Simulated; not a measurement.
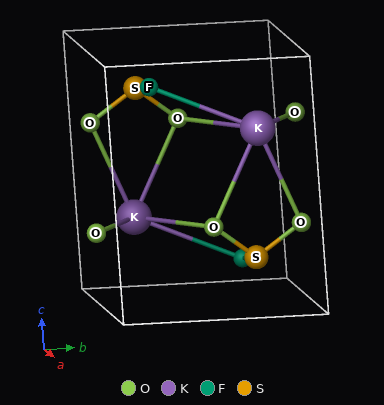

An orthographic ball-and-stick view of the structure, slightly off an axis. The frame is the conventional unit cell; atoms at its boundary are shown with their periodic copies.

Contacts drawn as bonds: F–K up to 3.38 Å, F–S up to 1.88 Å, K–O up to 3.50 Å, O–S up to 1.98 Å (cut-off distances).

**Determine the stoichiometry.**

KSO2F. The cell holds 2 K, 2 S, 4 O, 2 F, counting shared atoms by their share.

**Identify the Bravais lattice.**

Primitive monoclinic.

**What space-group symmetry does the structure have?**

P2_1/m (No. 11), with O on 4f, K on 2e, F on 2e and S on 2e.

The picture shows a structure as deposited in the Crystallography Open Database, scaled to 104.3 % of the listed volume; the geometry isn't optimised. A calculation with the program used it as input.

At this level of theory the cell isn't at rest (force components up to 4.3 eV/Å), so its distances can differ from those at equilibrium, the more so the softer the solid.

Timing: the run behind this (10 atoms in its input) needed 64 s of wall time on one thread (processor not recorded). Command: `dft run input.yaml --threads 1 --pin off --max-ram 2560MiB --backend cpu --events-out ev --progress --plain --runs-dir out`. The program was a development build.
